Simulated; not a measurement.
**Geometry relaxation of Zn16Se17 (charge −2) (part 2 of 4)**

The same run, continued: Zn16Se17 (defect cell, 33 atoms in the cell, total charge −2); DFT PBE, scalar-relativistic, plane waves, PAW, no spin polarisation; cutoff 420 eV, 2×2×2 k-mesh, Gaussian smearing of 0.01 eV. The structure derives from a Materials Project entry. It belongs to a series of runs on one base structure; here: Se interstitial, charge -2, atoms relaxed at the host's cell.

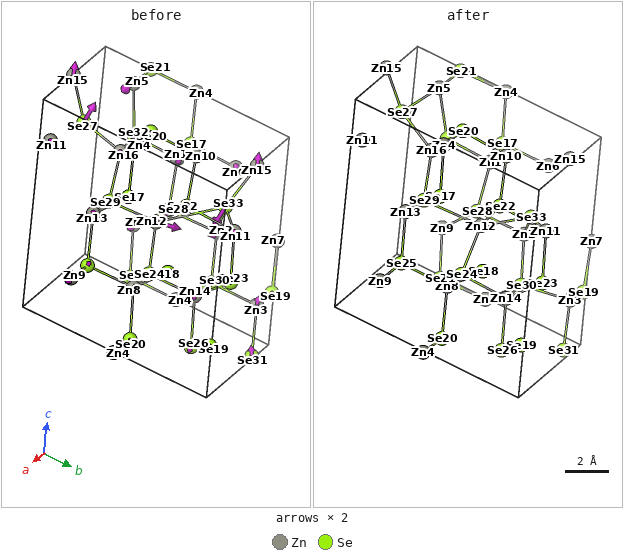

Before (left) and after (right) the relaxation, at one scale (ball-and-stick view of the cell of the calculation (origin shifted), seen slightly off an axis). The pink arrows give the displacements, magnified 2 times. After 11 geometry steps the energy has fallen by 29.8 meV per atom. Largest force component: 0.6 eV/Å at the start, 0.0075 eV/Å at the end. The line search rejected the trial step at point 2 (counted from 0) and went back. The largest moves, 0.65 Å, are those of Zn5 and Zn12. By element the largest moves are Zn 0.65 Å, Se 0.62 Å. The lattice vectors keep their values. Among the contacts that change: Zn12–Se33 3.405 → 2.482 Å, Zn5–Se27 3.391 → 2.482 Å, Zn15–Se33 2.591 → 3.381 Å, Zn2–Se27 2.599 → 3.379 Å. New near contacts form: Zn12–Se33 (3.41 → 2.48 Å), Zn5–Se27 (3.39 → 2.48 Å). Near contacts open: Zn15–Se33 (2.59 → 3.38 Å), Zn2–Se27 (2.60 → 3.38 Å). Among the angles that change: Zn2–Se33–Zn11 122.4° → 142.4°, Se22–Zn12–Se33 58.1° → 77.9°, Zn5–Se32–Zn16 104.9° → 86.5°. (Atoms are counted from 1 in the order of the input.)

```
SCF converged after 7 iterations
Free energy (F): -146082.220947 eV
Harris-Foulkes:  -146082.220947 eV  (|F-HF|=2.76e-8)
Internal energy: -146082.220947 eV  (E = F + TS)
E sigma→0 (E₀):  -146082.220947 eV
Fermi energy:    8.480483 eV
--- Per-component energies (eV) ---
  E_band       = -6453.117733
  E_kinetic    = 4147.695238
  E_local      = -73178.748269  (includes V_loc(G=0)·N_el)
  E_nonlocal   = -300.058914
  E_hartree    = 34016.098769
  E_xc         = -3988.687811
  E_vxc        = -2529.206175  (∫ρ·V_xc dr)
  E_paw        = -61737.953458  (= ΣΔE_a)
  E_vpaw       = -2624.985609  (= ΣTr[D̂ρ^β])
  E_aug_tail   = -0.015635  (compensation charges beyond the density's cutoff)
  E_ewald      = -45040.550864
  E_smearing   = -0.000000  (= −TS)
  E_closure    = 0.000000  (closes the sum)
  E_deformation_potential = -24.999059  (in the stress; not in F)
  Σ components = -146082.220947   (vs F -146082.220947, Δ=0.00e0)
--- Forces (eV/Å), atoms counted from 1 ---
  atom   1  Zn     0.00431544     0.00074980    -0.00065207
  atom   2  Zn    -0.00397850     0.00676215     0.00618825
  atom   3  Zn     0.00379615    -0.00412626     0.00257180
  atom   4  Zn     0.00097939     0.00228432    -0.00018836
  atom   5  Zn     0.00265760     0.00211947     0.00528598
  atom   6  Zn    -0.00505042     0.00164249     0.00113223
  atom   7  Zn    -0.00348283    -0.00263643    -0.00258249
  atom   8  Zn    -0.00224088    -0.00048016    -0.00104366
  atom   9  Zn    -0.00298934    -0.00516889    -0.00006416
  atom  10  Zn     0.00291610    -0.00120304     0.00111982
  atom  11  Zn    -0.00335452    -0.00466127    -0.00261746
  atom  12  Zn    -0.00415256     0.00187956    -0.00347647
  atom  13  Zn     0.00020173     0.00031736     0.00121353
  atom  14  Zn     0.00370800    -0.00259978     0.00116235
  atom  15  Zn     0.00260630     0.00699011    -0.00750550
  atom  16  Zn     0.00028992    -0.00333596     0.00231434
  atom  17  Se    -0.00062222     0.00095236    -0.00078429
  atom  18  Se     0.00688030     0.00137439    -0.00148111
  atom  19  Se     0.00024087     0.00203934    -0.00083543
  atom  20  Se    -0.00100502    -0.00294977    -0.00095723
  atom  21  Se    -0.00176667     0.00226353    -0.00305591
  atom  22  Se     0.00559025    -0.00344408     0.00531431
  atom  23  Se     0.00097852    -0.00121648     0.00099467
  atom  24  Se     0.00255669     0.00080654     0.00012752
  atom  25  Se     0.00163986     0.00046970    -0.00099960
  atom  26  Se    -0.00702445     0.00167663     0.00173716
  atom  27  Se    -0.00508639     0.00311422     0.00651190
  atom  28  Se     0.00206253    -0.00236308    -0.00417633
  atom  29  Se     0.00184617     0.00303288     0.00287949
  atom  30  Se    -0.00125781     0.00010521     0.00125516
  atom  31  Se    -0.00151356    -0.00548328     0.00368861
  atom  32  Se    -0.00343959    -0.00250588    -0.00658886
  atom  33  Se     0.00369390     0.00358525    -0.00648351
  max |Σ_I F_I| component: 9.04e-6 eV/Å
--- Charged-cell corrections in eV (Makov–Payne, q = -2.000 e, ε = 10.789) ---
  F (periodic)     = -146082.220947  (uncorrected; the corrections below are reported, never added to it)
  E_corr1          = +0.847408  (monopole, q²α_M/2εL)
  F Makov-Payne    = -146081.373539  (F + E_corr1; no measured alignment; for a localised charge, not one spread in a band: unchecked)
  no potential alignment in this run, which stands beside a crystal: run the host's input off dft write-host-input, and read the two finished runs by dft place-levels (neither reads a slab, a wire or a sheet, whose cell leaves a vacuum)
--- Band table (eV) ---
  k-point 0: bands = ["-40.2784", "-40.2778", "-40.2762", "-40.2756", "-40.2707", "-40.2702", "-40.2661", "-40.2655", "-40.2625", "-40.2619", ... 70 levels left out ..., "-39.0180", "-38.9953", "-38.9934", "-38.9835", "-38.9810", "-6.2112", "-6.2091", "-6.1268", "-6.0934", "-5.6990", "-5.6883", "-5.6704", "-5.6644", "-5.6421", "-5.6046", "-5.6000", "-5.4730", "-5.4526", "-5.4004", "-5.3876", "-4.8825", "-4.3964", "0.1237", "0.1280", "0.1402", "0.1498", "0.1569", "0.1583", "0.1662",
      "0.1736", "0.1811", "0.1907", "0.1911", "0.2011", "0.2053", "0.2129", "0.2218", "0.2289", "0.2295", "0.2514", "0.2539", "0.2607", "0.2638", "0.2787", "0.2798", "0.2887", "0.2979", "0.3177", "0.3247", "0.3502", "0.3519", "0.3620", "0.3722", "0.3805", "0.3856", "0.3949", "0.4034", "0.4175", "0.4249", "0.4257", "0.4403", "0.4448", "0.4517", "0.4590", "0.4652", "0.4657", "0.4699", "0.4792", "0.4900",
      "0.5019", "0.5024", "0.5138", "0.5308", "0.5344", "0.5435", "0.5597", "0.5652", "0.5987", "0.5993", "0.6224", "0.6318", "0.6369", "0.6446", "0.6675", "0.6754", "0.6815", "0.6848", "0.6944", "0.7073", "0.7100", "0.7227", "0.7257", "0.7339", "0.7408", "0.7413", "0.7748", "0.7851", "0.7993", "0.8113", "0.8149", "0.8516", "0.9406", "1.8662", "1.9094", "1.9799", "2.0022", "2.0209", "2.1057", "2.1198",
      "2.2270", "2.2510", "2.4513", "2.4724", "2.9249", "3.4245", "3.6210", "3.6258", "3.8113", "3.9297", "4.0465", "4.0594", "4.1219", "4.1227", "4.1979", "4.2393", "4.2951", "4.3515", "4.4147", "4.4639", "4.8342", "4.8506", "4.9446", "5.0356", "5.0479", "5.0990", "5.1153", "5.1624", "5.2290", "5.2424", "5.5574", "5.6226", "5.9405", "6.0155", "6.1183", "6.1510", "6.2415", "6.2565", "6.2875", "6.5540",
      "6.6147", "6.8654", "6.9307", "7.5348", "9.2362", "9.2867", "9.4031", "9.6623", "10.0087", "10.0495", "10.2070", "10.2090", "10.3003", "10.3387", "10.4136", "10.5235", "10.8273", "11.0735", "11.4140", "11.6058", "11.6197", "11.6773", "11.8145", "11.8187", "12.0045", "12.0283", "12.2045", "12.2324", "12.4198", "12.4649", "12.5498", "12.7526", "12.7793", "12.9219", "12.9608", "13.0301", "13.0673", "13.1864", "13.2465", "13.3077",
      "13.4467", "13.6122", "13.6408", "13.7727", "13.7774", "13.8124", "13.9697", "13.9881", "14.0340", "14.1602", "14.2366"]
  k-point 1: bands = ["-40.2784", "-40.2778", "-40.2762", "-40.2756", "-40.2707", "-40.2702", "-40.2661", "-40.2655", "-40.2625", "-40.2619", ... 70 levels left out ..., "-39.0180", "-38.9953", "-38.9934", "-38.9835", "-38.9810", "-6.3991", "-5.9978", "-5.9976", "-5.9355", "-5.9223", "-5.7641", "-5.7488", "-5.7061", "-5.6524", "-5.6322", "-5.5478", "-5.4913", "-5.4547", "-5.3601", "-5.3295", "-4.8609", "-4.4018", "0.1155", "0.1261", "0.1279", "0.1466", "0.1622", "0.1704", "0.1722",
      "0.1749", "0.1849", "0.1880", "0.1981", "0.1993", "0.2039", "0.2043", "0.2138", "0.2179", "0.2238", "0.2390", "0.2461", "0.2641", "0.2661", "0.2738", "0.2837", "0.2942", "0.3029", "0.3203", "0.3441", "0.3535", "0.3665", "0.3693", "0.3759", "0.3794", "0.3935", "0.4063", "0.4130", "0.4212", "0.4308", "0.4389", "0.4427", "0.4503", "0.4531", "0.4577", "0.4593", "0.4651", "0.4667", "0.4806", "0.4810",
      "0.4931", "0.4938", "0.5191", "0.5197", "0.5411", "0.5511", "0.5589", "0.5608", "0.5839", "0.5859", "0.6079", "0.6115", "0.6302", "0.6501", "0.6689", "0.6711", "0.6751", "0.6792", "0.6890", "0.6994", "0.7031", "0.7113", "0.7245", "0.7279", "0.7615", "0.7634", "0.7756", "0.7790", "0.8111", "0.8142", "0.8406", "0.8952", "0.9345", "1.8392", "1.8421", "1.9609", "1.9616", "1.9811", "2.0619", "2.1602",
      "2.2539", "2.2905", "2.5423", "2.7397", "3.0872", "3.2328", "3.3533", "3.3843", "3.6568", "3.7446", "3.8012", "3.9229", "4.0618", "4.2046", "4.2957", "4.3910", "4.6228", "4.6993", "4.7474", "4.7624", "4.8282", "4.8393", "4.9298", "4.9950", "5.0150", "5.0257", "5.1094", "5.3306", "5.3371", "5.4181", "5.5480", "5.6141", "5.7233", "5.7264", "5.7621", "5.9479", "6.0797", "6.1733", "6.2263", "6.5308",
      "6.6192", "6.9085", "7.0149", "7.7248", "9.2382", "9.6516", "9.8440", "9.8499", "9.9719", "10.1565", "10.2769", "10.4671", "10.5736", "10.6276", "10.7072", "10.7757", "10.8143", "10.9045", "11.0974", "11.1686", "11.2327", "11.3653", "11.3932", "11.6703", "11.7328", "11.9426", "11.9596", "12.0790", "12.1929", "12.3296", "12.5014", "12.5926", "12.7567", "12.7811", "12.8099", "12.9421", "12.9793", "13.0964", "13.1041", "13.2232",
      "13.2759", "13.3626", "13.3822", "13.6472", "13.6561", "13.8459", "14.0797", "14.1168", "14.2952", "14.3473", "14.4211"]
  k-point 2: bands = ["-40.2784", "-40.2778", "-40.2762", "-40.2756", "-40.2707", "-40.2702", "-40.2661", "-40.2655", "-40.2625", "-40.2619", ... 70 levels left out ..., "-39.0180", "-38.9953", "-38.9934", "-38.9835", "-38.9810", "-6.3959", "-6.0063", "-5.9958", "-5.9814", "-5.8750", "-5.7507", "-5.7323", "-5.7152", "-5.6836", "-5.6144", "-5.5637", "-5.4726", "-5.4477", "-5.3885", "-5.3106", "-4.8711", "-4.3970", "0.1175", "0.1270", "0.1275", "0.1456", "0.1548", "0.1659", "0.1724",
      "0.1757", "0.1821", "0.1873", "0.1892", "0.2014", "0.2057", "0.2105", "0.2158", "0.2214", "0.2321", "0.2419", "0.2539", "0.2589", "0.2685", "0.2759", "0.2897", "0.2963", "0.3046", "0.3262", "0.3304", "0.3401", "0.3490", "0.3770", "0.3816", "0.3840", "0.4004", "0.4056", "0.4142", "0.4187", "0.4249", "0.4367", "0.4385", "0.4441", "0.4505", "0.4524", "0.4623", "0.4686", "0.4770", "0.4842", "0.4866",
      "0.4936", "0.5062", "0.5084", "0.5166", "0.5339", "0.5497", "0.5583", "0.5649", "0.5750", "0.5849", "0.6118", "0.6163", "0.6306", "0.6498", "0.6601", "0.6688", "0.6781", "0.6847", "0.6891", "0.6959", "0.7034", "0.7136", "0.7221", "0.7313", "0.7588", "0.7599", "0.7694", "0.7915", "0.8087", "0.8230", "0.8316", "0.8880", "0.9512", "1.8549", "1.8605", "1.9143", "1.9548", "1.9792", "2.0350", "2.1636",
      "2.2134", "2.3414", "2.5976", "2.7147", "3.1325", "3.2682", "3.3105", "3.3995", "3.6384", "3.7400", "3.7988", "3.9848", "4.0868", "4.1597", "4.2962", "4.3337", "4.5361", "4.6552", "4.6904", "4.7957", "4.8478", "4.8815", "4.8895", "4.9093", "5.0184", "5.1064", "5.1150", "5.3015", "5.4037", "5.4264", "5.5712", "5.6605", "5.7353", "5.7532", "5.7861", "5.9465", "6.0597", "6.1588", "6.2488", "6.4699",
      "6.6983", "6.8520", "7.0636", "7.6580", "9.2378", "9.6411", "9.8678", "9.9484", "10.0123", "10.0294", "10.2637", "10.4673", "10.5762", "10.6634", "10.6986", "10.7473", "10.8188", "10.8961", "11.0078", "11.0521", "11.3160", "11.3889", "11.4825", "11.5456", "11.6585", "11.8243", "12.0547", "12.1839", "12.2910", "12.3797", "12.5440", "12.6177", "12.6820", "12.7791", "12.9001", "12.9383", "12.9757", "13.0649", "13.1596", "13.2804",
      "13.3370", "13.3541", "13.5316", "13.5808", "13.6800", "13.7584", "13.9303", "14.0146", "14.2539", "14.2952", "14.4000"]
  k-point 3: bands = ["-40.2784", "-40.2778", "-40.2762", "-40.2756", "-40.2707", "-40.2702", "-40.2661", "-40.2655", "-40.2625", "-40.2619", ... 70 levels left out ..., "-39.0180", "-38.9953", "-38.9934", "-38.9835", "-38.9810", "-6.4012", "-6.0421", "-5.9396", "-5.9301", "-5.9038", "-5.7908", "-5.7278", "-5.7160", "-5.6799", "-5.6323", "-5.5609", "-5.5122", "-5.4324", "-5.3563", "-5.3038", "-4.8803", "-4.3914", "0.1228", "0.1240", "0.1343", "0.1532", "0.1573", "0.1672", "0.1684",
      "0.1734", "0.1839", "0.1916", "0.1934", "0.1961", "0.2058", "0.2088", "0.2216", "0.2236", "0.2358", "0.2378", "0.2482", "0.2572", "0.2594", "0.2697", "0.2725", "0.2909", "0.3098", "0.3296", "0.3341", "0.3452", "0.3623", "0.3695", "0.3770", "0.3848", "0.3974", "0.4025", "0.4143", "0.4175", "0.4276", "0.4286", "0.4404", "0.4431", "0.4479", "0.4534", "0.4625", "0.4694", "0.4743", "0.4827", "0.4896",
      "0.4937", "0.5030", "0.5042", "0.5150", "0.5228", "0.5385", "0.5586", "0.5750", "0.5814", "0.5918", "0.6155", "0.6198", "0.6551", "0.6591", "0.6609", "0.6677", "0.6792", "0.6839", "0.6877", "0.6924", "0.6999", "0.7222", "0.7287", "0.7357", "0.7494", "0.7635", "0.7660", "0.7953", "0.8097", "0.8216", "0.8278", "0.8493", "0.9839", "1.7786", "1.8827", "1.9140", "1.9338", "1.9598", "2.0542", "2.1396",
      "2.1829", "2.3310", "2.5898", "2.9202", "3.1501", "3.2248", "3.3329", "3.5201", "3.6138", "3.6662", "3.6994", "3.9041", "4.0848", "4.2149", "4.3321", "4.4377", "4.5401", "4.6891", "4.7180", "4.8140", "4.8309", "4.8413", "4.8917", "4.9251", "4.9726", "5.0657", "5.1368", "5.2080", "5.3428", "5.4599", "5.6229", "5.6555", "5.7382", "5.7668", "5.7922", "5.8747", "6.0058", "6.1215", "6.4059", "6.5236",
      "6.5299", "6.9515", "7.0561", "7.5272", "9.2672", "9.7358", "9.9004", "9.9983", "10.0528", "10.1504", "10.2801", "10.3446", "10.5020", "10.6182", "10.7099", "10.7359", "10.8189", "10.8818", "11.0187", "11.1744", "11.2794", "11.5377", "11.5866", "11.6977", "11.7715", "11.8710", "11.9452", "11.9685", "12.1529", "12.3189", "12.5026", "12.5710", "12.6075", "12.7115", "12.8020", "12.9425", "13.0251", "13.1264", "13.1939", "13.2493",
      "13.2836", "13.3602", "13.4639", "13.5276", "13.6639", "13.7830", "13.8892", "14.0110", "14.1588", "14.3586", "14.4030"]
```

Cost: the PBE relaxation behind this (33 atoms in its input) took 15 min on 4 threads of Intel Xeon at 2.5 GHz (Skylake/Cascade Lake), with a peak memory of 3.9 GiB. Launch command: `dft run input.yaml --threads 4 --pin off --max-ram 10240MiB --backend cpu --events-out ev --progress --plain --runs-dir out`. The machine was shared, so the time is rough. The program was a development build.
